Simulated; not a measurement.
# Two runs on HfTe2

System: HfTe2 (P-3m1, 3 atoms in the cell).
Method of run A: DFT PBE, scalar-relativistic, plane waves, PAW, PAW set soft_1, no spin polarisation.

The structure derives from a Materials Project entry. Text and figures count atoms from 1; the logs count them from 0 in places.

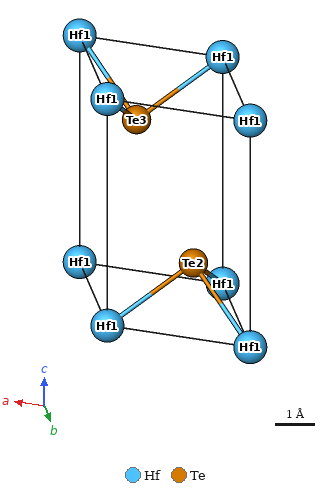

**Figure 1.** The structure (ball-and-stick view of the cell of the calculation, seen at an oblique angle; atoms are numbered from 1 in the order of the input). Near neighbours in the crystal (not all of them lie inside the picture): Hf has 6 Te at 2.77 Å; Te has 3 Hf at 2.77 Å.

### Input, run A
```yaml
crystal:
  lattice:
    - [3.9278350076, 0.0, 0.0]
    - [-1.9639175038, 3.4016048984, 0.0]
    - [0.0, 0.0, 6.491532917]
  atoms:
    - { symbol: Hf, position: [0.0, 0.0, 0.0] }
    - { symbol: Te, position: [0.3333333333, 0.6666666667, 0.2462400774] }
    - { symbol: Te, position: [0.6666666667, 0.3333333333, 0.7537599226] }
basis:
  ecutwfc: 420
kpoints:
  mp_grid: { grid: [12, 12, 6] }
hamiltonian:
  xc: pbe
  pseudopotentials: { kind: paw, paw: { folder: soft_1 } }
scf:
  occupations: { method: gaussian, width: 0.15 }
output:
  forces: true
  stress: true
  eigenvalues: true
  write_density: true
  write_potential: true
  elf: true
  volumetric_format: npy
```

Launched with:
```bash
dft run input.yaml --threads 1 --pin off --max-ram 2048MiB --backend cpu --events-out ev --progress --plain --runs-dir out
```

Hardware: 1 thread of Arm Neoverse N1, 98 GiB of memory available, shared host.

### Output, shortened to warnings, some set-up lines, iterations and results (run A)
```
Basis set: ecut = 420 eV, 1713 PW (Γ), exchange–correlation on 54×54×90 points (8 copies of the dense FFT grid, shifted against one another)
Symmetry: 12 space group operations
k-points: 100 of 864
Initial density: superposition of atomic densities (chi_scale 0.1, normalization cell, long waves kept (reshape's long-wave potential 0.06 eV rms))
[...]
SCF iter   1: F=—  HF=-29688.550131 eV  |F-HF|=—  |Δ(HF+E_count)|=         —  Δρ=9.13e-2  dr2=2.93e1  ethr=3.10e-3  ⟨swp⟩=6.1  Hψ=13832  notcnv=0
SCF iter   2: F=—  HF=-29684.820469 eV  |F-HF|=—  |Δ(HF+E_count)|=    3.73e0  Δρ=4.17e-2  dr2=1.73e0  ethr=3.10e-3  ⟨swp⟩=4.8  Hψ=8855  notcnv=0  defer=86
SCF iter   3: F=—  HF=-29684.509269 eV  |F-HF|=—  |Δ(HF+E_count)|=   3.11e-1  Δρ=1.08e-2  dr2=1.52e-1  ethr=2.98e-3  ⟨swp⟩=3.0  Hψ=7565  notcnv=0  defer=97
SCF iter   4: F=—  HF=-29684.423932 eV  |F-HF|=—  |Δ(HF+E_count)|=   8.53e-2  Δρ=6.03e-3  dr2=4.37e-2  ethr=2.62e-4  ⟨swp⟩=2.1  Hψ=6956  notcnv=0  defer=102
SCF iter   5: F=—  HF=-29684.406443 eV  |F-HF|=—  |Δ(HF+E_count)|=   1.75e-2  Δρ=1.75e-3  dr2=4.88e-3  ethr=7.54e-5  ⟨swp⟩=2.0  Hψ=6295  notcnv=0  defer=102
SCF iter   6: F=—  HF=-29684.406051 eV  |F-HF|=—  |Δ(HF+E_count)|=   3.91e-4  Δρ=4.73e-4  dr2=1.51e-4  ethr=8.41e-6  ⟨swp⟩=2.1  Hψ=5019  notcnv=0  defer=102
SCF iter   7: F=—  HF=-29684.406083 eV  |F-HF|=—  |Δ(HF+E_count)|=   3.14e-5  Δρ=1.26e-4  dr2=2.07e-5  ethr=2.60e-7  ⟨swp⟩=2.9  Hψ=6313  notcnv=0  defer=102
SCF iter   8: F=—  HF=-29684.406076 eV  |F-HF|=—  |Δ(HF+E_count)|=   6.45e-6  Δρ=2.59e-5  dr2=6.81e-7  ethr=3.56e-8  ⟨swp⟩=3.0  Hψ=5898  notcnv=0  defer=102
SCF iter   9: F=-29684.406076 eV  HF=-29684.406076 eV  |F-HF|=5.09e-9  |Δ(HF+E_count)|=   1.35e-8  Δρ=4.03e-6  dr2=1.74e-8  ethr=1.72e-10  ⟨swp⟩=17.0  Hψ=29446  notcnv=0
SCF 1 converged in 9 iterations: F = -29684.406076 eV  dr2 = 1.74e-8
SCF converged after 9 iterations
Free energy (F): -29684.406076 eV
Harris-Foulkes:  -29684.406076 eV  (|F-HF|=5.09e-9)
Internal energy: -29684.399305 eV  (E = F + TS)
E sigma→0 (E₀):  -29684.402691 eV
Entropy (-TS):   -0.006771 eV (-2.257 meV/atom)
Fermi energy:    11.544073 eV
--- Per-component energies (eV) ---
  E_band       = -633.122867
  E_kinetic    = 757.397198
  E_local      = -12100.319970  (includes V_loc(G=0)·N_el)
  E_nonlocal   = 194.810954
  E_hartree    = 5917.195475
  E_xc         = -512.404785
  E_vxc        = -460.156937  (∫ρ·V_xc dr)
  E_paw        = -17044.502650  (= ΣΔE_a)
  E_vpaw       = -859.254123  (= ΣTr[D̂ρ^β])
  E_aug_tail   = 0.000268  (compensation charges beyond the density's cutoff)
  E_ewald      = -6896.575795
  E_smearing   = -0.006771  (= −TS)
  E_closure    = 0.000000  (closes the sum)
  Σ components = -29684.406076   (vs F -29684.406076, Δ=0.00e0)
--- Forces (eV/Å), atoms counted from 1 ---
  atom   1  Hf     0.00000000     0.00000000     0.00000000
  atom   2  Te     0.00000000    -0.00000000     1.89969449
  atom   3  Te     0.00000000     0.00000000    -1.89969449
  max |Σ_I F_I| component: 6.94e-18 eV/Å
--- Stress (GPa, compression-positive) ---
        8.327710       0.000000       0.000000
       -0.000000       8.327710       0.000000
        0.000000       0.000000      12.071471
  P = ⅓ Tr σ = 9.5756 GPa (95.756 kbar)
```

For run B the input was changed thus:
```diff
-  mp_grid: { grid: [12, 12, 6] }
+  mp_grid: { grid: [12, 11, 7] }
+  max_iter: 50
-  write_density: true
-  write_potential: true
-  elf: true
-  volumetric_format: npy
```

Predict how the results change.

The free energy of run B is 0.33 meV per atom higher, which comes mainly from the change of mesh; a solver setting shouldn't move a converged energy. The number of SCF iterations is the same. The irreducible k-points go from 100 to 463. On the same kind of shared host run B took about 3.6 times as long.

### Output, shortened to warnings, some set-up lines, iterations and results (run B)
```
Warning: crystal.symmetry: narrowed to the stabiliser of the k-point mesh — unitary ops 12 → 2; excluded 10 operations that carry a point of the 12×11×7 mesh (shift [0, 0, 0]) off the mesh (the run samples exactly the mesh kpoints.mp_grid names, as under crystal.symmetry.detect: false, and its converged state has the mesh's symmetry, not the crystal's; ε∞, the Born charges and the force constants …
Basis set: ecut = 420 eV, 1713 PW (Γ), exchange–correlation on 54×54×90 points (8 copies of the dense FFT grid, shifted against one another)
Symmetry: 2 space group operations
k-points: 463 of 924
Initial density: superposition of atomic densities (chi_scale 0.1, normalization cell, long waves kept (reshape's long-wave potential 0.06 eV rms))
[...]
SCF iter   1: F=—  HF=-29688.549583 eV  |F-HF|=—  |Δ(HF+E_count)|=         —  Δρ=9.14e-2  dr2=2.94e1  ethr=3.10e-3  ⟨swp⟩=6.1  Hψ=63949  notcnv=0
SCF iter   2: F=—  HF=-29684.808839 eV  |F-HF|=—  |Δ(HF+E_count)|=    3.74e0  Δρ=4.16e-2  dr2=1.68e0  ethr=3.10e-3  ⟨swp⟩=4.9  Hψ=41009  notcnv=0  defer=393
SCF iter   3: F=—  HF=-29684.513190 eV  |F-HF|=—  |Δ(HF+E_count)|=   2.96e-1  Δρ=1.10e-2  dr2=1.72e-1  ethr=2.89e-3  ⟨swp⟩=3.0  Hψ=34638  notcnv=0  defer=433
SCF iter   4: F=—  HF=-29684.423249 eV  |F-HF|=—  |Δ(HF+E_count)|=   8.99e-2  Δρ=6.09e-3  dr2=4.54e-2  ethr=2.97e-4  ⟨swp⟩=2.0  Hψ=32080  notcnv=0  defer=463
SCF iter   5: F=—  HF=-29684.405476 eV  |F-HF|=—  |Δ(HF+E_count)|=   1.78e-2  Δρ=1.79e-3  dr2=5.24e-3  ethr=7.82e-5  ⟨swp⟩=2.0  Hψ=29247  notcnv=0  defer=463
SCF iter   6: F=—  HF=-29684.405049 eV  |F-HF|=—  |Δ(HF+E_count)|=   4.27e-4  Δρ=4.70e-4  dr2=1.49e-4  ethr=9.04e-6  ⟨swp⟩=2.5  Hψ=25589  notcnv=0  defer=463
SCF iter   7: F=—  HF=-29684.405077 eV  |F-HF|=—  |Δ(HF+E_count)|=   2.81e-5  Δρ=1.31e-4  dr2=2.33e-5  ethr=2.58e-7  ⟨swp⟩=2.6  Hψ=31276  notcnv=0  defer=463
SCF iter   8: F=—  HF=-29684.405073 eV  |F-HF|=—  |Δ(HF+E_count)|=   4.37e-6  Δρ=2.58e-5  dr2=6.57e-7  ethr=4.01e-8  ⟨swp⟩=3.0  Hψ=27174  notcnv=0  defer=463
SCF iter   9: F=-29684.405073 eV  HF=-29684.405073 eV  |F-HF|=5.37e-9  |Δ(HF+E_count)|=   1.39e-8  Δρ=4.28e-6  dr2=1.85e-8  ethr=1.72e-10  ⟨swp⟩=12.9  Hψ=91252  notcnv=0
SCF 1 converged in 9 iterations: F = -29684.405073 eV  dr2 = 1.85e-8
SCF converged after 9 iterations
Free energy (F): -29684.405073 eV
Harris-Foulkes:  -29684.405073 eV  (|F-HF|=5.37e-9)
Internal energy: -29684.398074 eV  (E = F + TS)
E sigma→0 (E₀):  -29684.401574 eV
Entropy (-TS):   -0.006999 eV (-2.333 meV/atom)
Fermi energy:    11.545955 eV
--- Per-component energies (eV) ---
  E_band       = -633.141792
  E_kinetic    = 757.397456
  E_local      = -12100.306480  (includes V_loc(G=0)·N_el)
  E_nonlocal   = 194.821031
  E_hartree    = 5917.181145
  E_xc         = -512.402987
  E_vxc        = -460.154892  (∫ρ·V_xc dr)
  E_paw        = -17044.512712  (= ΣΔE_a)
  E_vpaw       = -859.270809  (= ΣTr[D̂ρ^β])
  E_aug_tail   = 0.000268  (compensation charges beyond the density's cutoff)
  E_ewald      = -6896.575795
  E_smearing   = -0.006999  (= −TS)
  E_closure    = 0.000000  (closes the sum)
  Σ components = -29684.405073   (vs F -29684.405073, Δ=0.00e0)
--- Forces (eV/Å), atoms counted from 1 ---
  atom   1  Hf     0.00000000     0.00000000     0.00000000
  atom   2  Te     0.00140926    -0.00055057     1.89975244
  atom   3  Te    -0.00140926     0.00055057    -1.89975244
  max |Σ_I F_I| component: 0.00e0 eV/Å
--- Stress (GPa, compression-positive) ---
        8.318878      -0.006858       0.011181
       -0.006858       8.328962      -0.004988
        0.011181      -0.004988      12.110476
  P = ⅓ Tr σ = 9.5861 GPa (95.861 kbar)
```

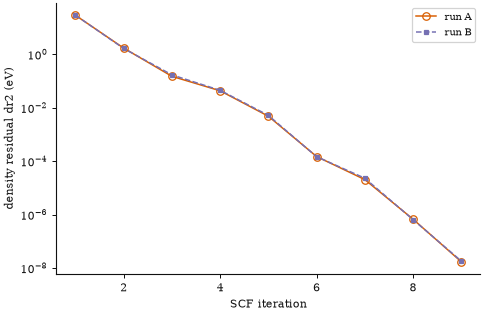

**Figure 2.** Convergence of the two runs: density residual dr2 against the SCF iteration. Run A takes 9 iterations in all, and run B takes 9.

### The two runs side by side

```csv
quantity,run A,run B
outcome,converged,converged
free energy per atom (eV),−9894.8020,−9894.8017
"energy per atom, smearing taken to zero (eV)",−9894.8009,−9894.8005
gap on the mesh (eV),0.00,0.00
pressure (GPa),9.58,9.59
largest force (eV/Å),1.900,1.900
SCF iterations,9,9
irreducible k-points,100,463
plane waves at Γ,1713,1713
wall time (shared host),45 s,2.7 min
```

For run A: Spin–orbit coupling is left out, which matters for Hf. The cell is under a pressure of 9.6 GPa at this level, so it is not at its volume of zero pressure. For run B: The input was spoiled on purpose: a mesh that breaks the symmetry (`kpoints.mp_grid.grid`). It hardly changed the energy here: the run converged to that of the sound run within 1 meV per atom. Warnings: the k-point mesh lowers the symmetry that the run can use.
